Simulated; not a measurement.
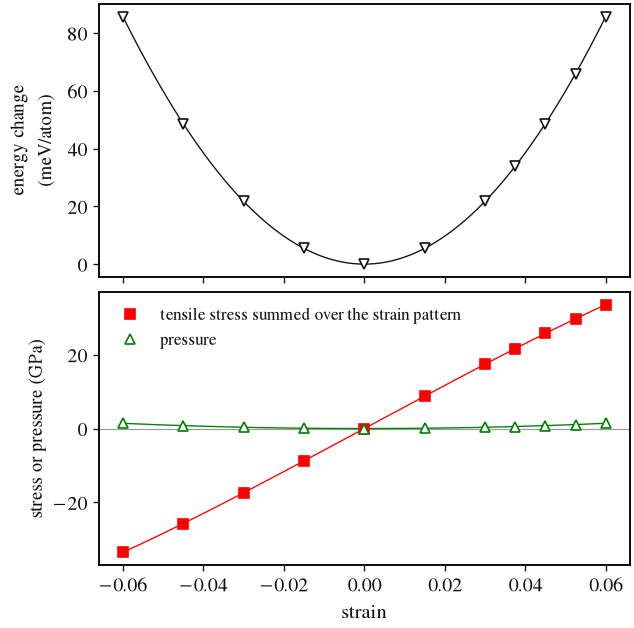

Computed with an electronic-structure code: homogeneous strain of a crystal along one Voigt pattern with engineering shear, fractional coordinates fixed, by plane-wave density functional theory with PAW datasets, free energies less that of the undisturbed cell, pressure positive in compression; scalar-relativistic. Level: PBEsol, no spin polarisation.

```json
{"setting": "wave cutoff", "value": "420 eV"}
{"setting": "k mesh", "value": "20×20×20"}
{"setting": "occupations", "value": "Gaussian"}
{"setting": "smearing width", "value": "0.15 eV"}
{"setting": "k shift", "value": "(0, 0, 0) (mesh steps)"}
{"setting": "start", "value": "relaxed"}
{"setting": "strain pattern", "value": "(1, -1, 0, 0, 0, 0) (xx yy zz yz xz xy with engineering shear)"}
```

The given structure:
```
CELL_PARAMETERS angstrom
-1.59504 1.59504 3.91069
1.59504 -1.59504 3.91069
1.59504 1.59504 -3.91069
ATOMIC_POSITIONS crystal
Si 0.33506 0.33506 0.00000
Si 0.66494 0.66494 0.00000
Mo 0.00000 0.00000 0.00000
```

Energy change, tensile stress summed over the strain pattern and pressure against strain for Si₂Mo, space group I4/mmm (No. 139).

The points at strain −0.045, −0.015, 0.03 and 0.06 follow from computed ones by symmetry.

The energy rises on both sides of the starting structure, which is therefore the lowest of these points. The energy change is 85.70 meV/atom at strain −0.0600 and 85.70 meV/atom at 0.0600; the lowest computed point is at strain 0.0000 (0.00 meV/atom). The tensile stress summed over the strain pattern rises from −33.5 GPa at strain −0.0600 to 33.5 GPa at 0.0600, and changes sign near 0.000. The pressure goes from 1.407 GPa at strain −0.0600 to 1.407 GPa at 0.0600, not monotonically, with a low of −0.006 GPa at 0.0000. The slope of tensile stress is 587 GPa.

Run times: 7 of the runs behind this (PBEsol single point; inputs of 3 atoms) took 22 to 38 s of wall time each (median 26 s), on one thread of Intel Xeon Platinum 8488C (Sapphire Rapids). Launch command: `dft run input.yaml --threads 1 --pin off --max-ram 2560MiB --backend cpu --events-out ev --progress --plain --runs-dir out`. The hosts were shared, and the program was a development build.
